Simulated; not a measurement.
A periodic structure is given below.

```cif
data_structure
_symmetry_space_group_name_H-M 'P 1'
_symmetry_Int_Tables_number 1
_cell_length_a 3.2792
_cell_length_b 3.2792
_cell_length_c 12.7884
_cell_angle_alpha 90.000
_cell_angle_beta 90.000
_cell_angle_gamma 120.000
_cell_volume 119.09
loop_
_atom_site_label
_atom_site_type_symbol
_atom_site_fract_x
_atom_site_fract_y
_atom_site_fract_z
_atom_site_occupancy
W1 W 0.66667 0.33333 0.25000 1
W2 W 0.33333 0.66667 0.75000 1
Se1 Se 0.33333 0.66667 0.38166 1
Se2 Se 0.66667 0.33333 0.88166 1
Se3 Se 0.33333 0.66667 0.11834 1
Se4 Se 0.66667 0.33333 0.61834 1
```

### What would you see if this were drawn?

It has the composition WSe2. It belongs to space group P6_3/mmc (No. 194) and has a primitive hexagonal lattice. In terms of structure types, this is 2H molybdenite (MoS₂) type. With Z = 2, the cell contains 2 W, 4 Se. The neighbours of W are six Se in a trigonal prismatic arrangement at 2.53 Å. Se sits among three W in a trigonal pyramidal arrangement at 2.53 Å. Some metal-metal contacts may not be counted. The contacts within bonding distance build WSe2 layers parallel to (001).

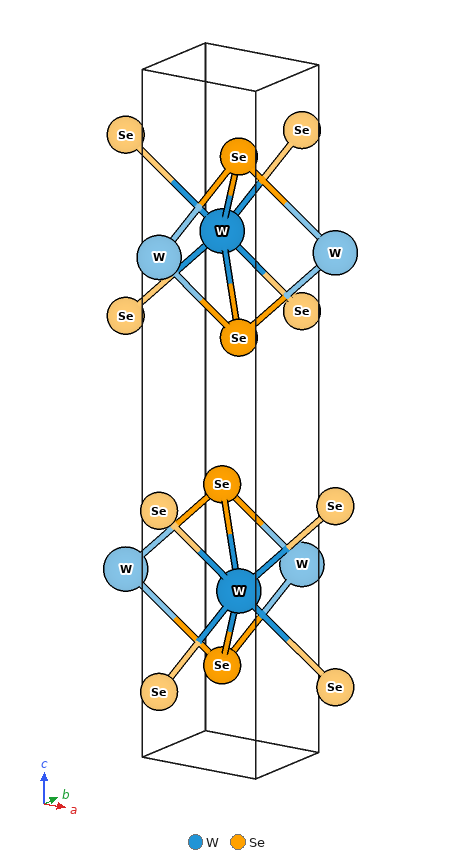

Ball-and-stick representation of a periodic structure, projected slightly off an axis. Atoms at the boundary of the conventional unit cell (the box) are drawn once for each face, edge or corner they touch. Bonds that leave the box are completed with the atoms at their other ends, in fainter colours.

The model was built from a structure listed in the Materials Project. Earlier steps of the study may have refined or changed the cell and positions. A calculation with the program used it as input.

Time and hardware: a run of the calculation behind this (6 atoms in its input, 2 SCF iterations) needed 49 s on one thread of Intel Xeon Platinum 8488C (Sapphire Rapids), with a peak memory of 0.54 GiB. Command: `dft run input.yaml --threads 1 --pin off --max-ram 2560MiB --backend cpu --events-out ev --progress --plain --runs-dir out`. The host was shared with other jobs. The program was a development build.
